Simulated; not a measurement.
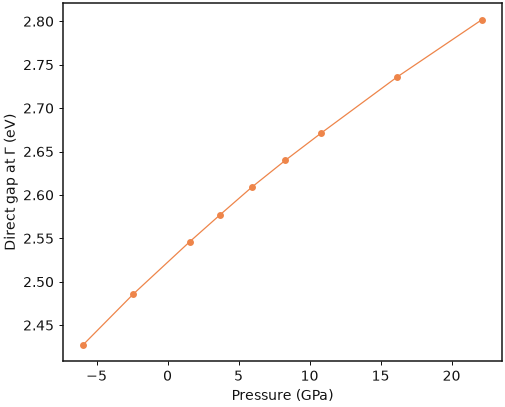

Direct gap at Γ.

System: anatase TiO₂, space group I4_1/amd, 6 atoms in the primitive cell. The cell is scaled at fixed shape and fractional positions. At 11.36 Å³/atom, a = 3.785 Å, c = 9.514 Å (tetragonal axes). Method: PBE, built-in PAW set, no spin polarisation, no spin-orbit coupling, 13×13×13 k mesh, 420 eV cutoff.

> How does this gap move from −6.0 GPa to 22.1 GPa?

Γ rises by 0.37 eV.

> What is the pressure coefficient?

A straight line through the points has a slope of +13 at Γ (meV per GPa).

The values:
| pressure | Γ (eV) | volume (Å³/atom) |
| --- | --- | --- |
| −6.0 GPa | 2.43 | 12.04 |
| −2.4 GPa | 2.49 | 11.81 |
| 1.6 GPa | 2.55 | 11.59 |
| 3.7 GPa | 2.58 | 11.47 |
| 5.9 GPa | 2.61 | 11.36 |
| 8.3 GPa | 2.64 | 11.24 |
| 10.8 GPa | 2.67 | 11.13 |
| 16.2 GPa | 2.74 | 10.90 |
| 22.1 GPa | 2.80 | 10.68 |

The smallest gap over all k points computed is 2.04, 2.09, 2.13, 2.16, 2.18, 2.20, 2.22, 2.27 and 2.32 eV in turn; it lies up to 0.48 eV under the lowest value plotted. LDA, GGA and most meta-GGA functionals understate gaps. A mesh with an odd division misses points of the zone boundary, where a smaller gap can lie.

Run times: 9 timed runs behind this (inputs of 6 atoms) took 5.6 to 39 s of wall time each (median 8.7 s), on 2 threads of various Arm Neoverse and Intel Xeon processors. Launch command: `dft run input.yaml --threads 2 --pin off --max-ram 6144MiB --backend cpu --events-out ev --progress --plain --runs-dir out`. The hosts were shared, and the program was a development build.
